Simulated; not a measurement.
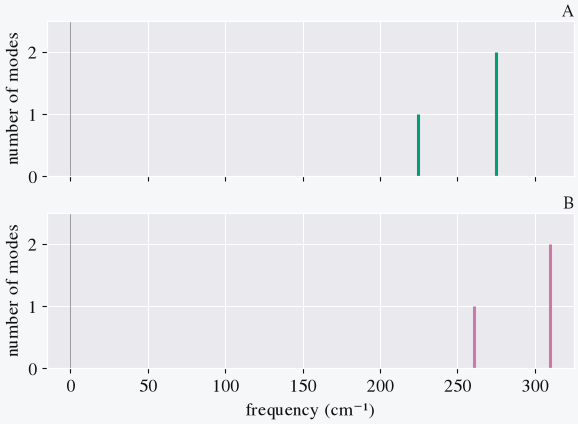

The figure compares two calculations of the zone-centre optical phonon frequencies (the three acoustic modes are left out). The first is for FeO, space group R-3m (No. 166).

Cell as given: a = 3.062 Å, b = 3.062 Å, c = 3.062 Å, α = 61.89°, β = 61.89°, γ = 61.89°; 2 atoms.

Computed with an electronic-structure code: harmonic phonon frequencies at the zone centre with atoms at rest in the given cell, without the long-range term of polar modes, the three translations left out, imaginary frequencies are negative; plane waves with PAW datasets, Γ-centred k mesh. Level: PBE+U, collinear spin. Hubbard U_eff: Fe d 5.3 eV. The state reached is ferromagnetic.

wave cutoff 420 eV; k mesh 12×12×12; occupations Gaussian; smearing width 0.02 eV; volume relative to the relaxed cell 0.98; phonon method linear response.

In the second, the cell is expanded by 4.1 % in volume, to 11.01 Å³/atom.

Which of A and B is the second calculation, and what did the change do?

Answer. A. The highest mode falls from 309.9 to 274.9 cm⁻¹ (−11 %) and the lowest optical mode falls from 260.9 to 224.5 cm⁻¹ (−14 %). The shift of the highest mode amounts to a Grüneisen parameter of 3.00.

For 10.58 Å³/atom, limits of the calculation: another magnetic order may lie lower; state may not be the lowest.

For 11.01 Å³/atom, limits of the calculation: another magnetic order may lie lower; magnetic order settling ended; state may not be the lowest.

Run times: of two timed runs behind this (PBE+U phonon), the shorter took 8 min of wall time and the longer 8.5 min, on one thread of Arm Neoverse V2. Launch command: `dft run input.yaml --threads 1 --pin off --max-ram 3072MiB --backend cpu --events-out ev --progress --plain --runs-dir out`. The hosts were shared with other jobs. The program was a development build.
